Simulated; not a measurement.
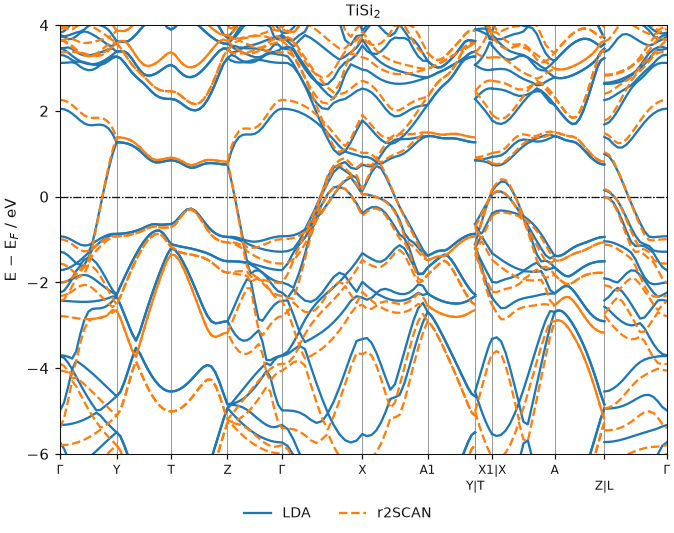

Band structures of TiSi2, space group Fddd, 6 atoms in the primitive cell (a = 5.93 Å, b = 4.89 Å, c = 4.76 Å, α = 75.79°, β = 53.07°, γ = 51.14°), by two methods on the same cell. Each is counted from its own Fermi level.

**How do the methods compare?**

Both give a metal. Levels within 1 eV of the Fermi level in either run differ by 0.06 eV on average and by 0.15 eV at most (between Γ and X). Filled levels 1 to 5 eV under it lie 0.26 eV deeper on average in r2SCAN than in LDA.

Settings. LDA: built-in PAW, no spin polarisation, no spin-orbit coupling, 7×7×7 k mesh, 420 eV cutoff, Fermi-Dirac smearing of 0.05 eV. r2SCAN: built-in PAW, no spin polarisation, no spin-orbit coupling, 7×7×7 k mesh, 500 eV cutoff, Fermi-Dirac smearing of 0.05 eV.

In reduced coordinates of the cell that was run, Y is (0.5, 0, 0.5), T is (1, 0.5, 0.5), Z is (0.5, 0.5, 0), X is (0, 0.413, 0.413), A1 is (0.5, 0.244, 0.744), X1 is (1, 0.587, 0.587), A is (0.5, 0.756, 0.256) and L is (0.5, 0.5, 0.5). The cell is at −5 GPa in LDA and −0 GPa in r2SCAN. The PAW data sets were made with another functional. The cell is a database's computed one.

Wall times with 6 atoms in the input: LDA band structure, 14 s; r2SCAN band structure, 21 s. They ran on 2 threads of Arm Neoverse V2. Launch command: `dft run input.yaml --threads 2 --pin off --max-ram 5632MiB --backend cpu --events-out ev --progress --plain --runs-dir out`. This isn't a like-for-like benchmark. The hosts were shared, and the program was a development build.
